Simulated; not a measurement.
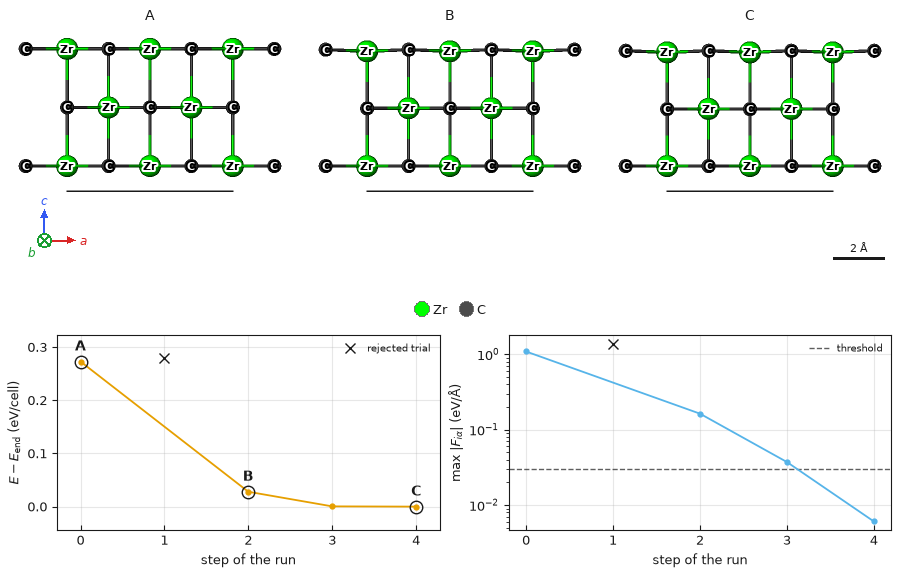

Frames of a constrained relaxation of a slab of composition ZrC (cut from the Fm-3m phase), marked on the history of the run. Style: ball-and-stick. Shown: the cell of the calculation, outlined in the plane, without the vacuum, along the b axis.

Case: clean slab, lower planes held. The slab is the (1 0 0) face of ZrC. 8 atoms are held fixed.

Level of theory: DFT PBE+D3(BJ), scalar-relativistic, plane waves, PAW. Settings: plane-wave cutoff 420 eV; k-point mesh 3 × 3 × 1; occupations gaussian; smearing width 0.1 eV; no spin polarisation; dipole correction; atoms relaxed in a fixed cell; force threshold 0.03 eV/Å; at most 70 steps.

### Describe the path.

Over 3 accepted moves (4 points after the start) the energy falls by 0.273 eV per cell of the calculation. The largest force component left free by the constraints goes from 1.1 to 0.0061 eV/Å. The line search rejected the trial step at point 1 of the run, counted from 0. The largest moves, 0.14 Å, are those of Zr atoms. Largest moves by element: Zr 0.14 Å, C 0.08 Å. The lattice vectors keep their values. Some distances before and after: C–Zr 2.336 → 2.264 Å, Zr–Zr 3.304 → 3.247 Å, C–Zr 2.336 → 2.318 Å. Among the angles between lasting bonds that change: C–Zr–C 180.0° → 176.9°, Zr–C–Zr 180.0° → 176.9°. Cost: 45 s on 4 threads of Intel(R) Xeon(R) 6975P-C (Granite Rapids), on a shared host, peak memory 1.7 GiB. From step 0 to 2: Zr atoms move most (0.10 Å), energy −0.245 eV per cell of the calculation. From step 2 to 4: C atoms move most (0.04 Å), energy −28.0 meV per cell of the calculation.

```json
{"step": "0", "E − E(0), meV/atom": "0.00", "largest force component, eV/Å": "1.0916", "note": ""}
{"step": "1", "E − E(0), meV/atom": "0.24", "largest force component, eV/Å": "1.3875", "note": "rejected"}
{"step": "2", "E − E(0), meV/atom": "-10.20", "largest force component, eV/Å": "0.1634", "note": ""}
{"step": "3", "E − E(0), meV/atom": "-11.35", "largest force component, eV/Å": "0.0373", "note": ""}
{"step": "4", "E − E(0), meV/atom": "-11.37", "largest force component, eV/Å": "0.0061", "note": ""}
```
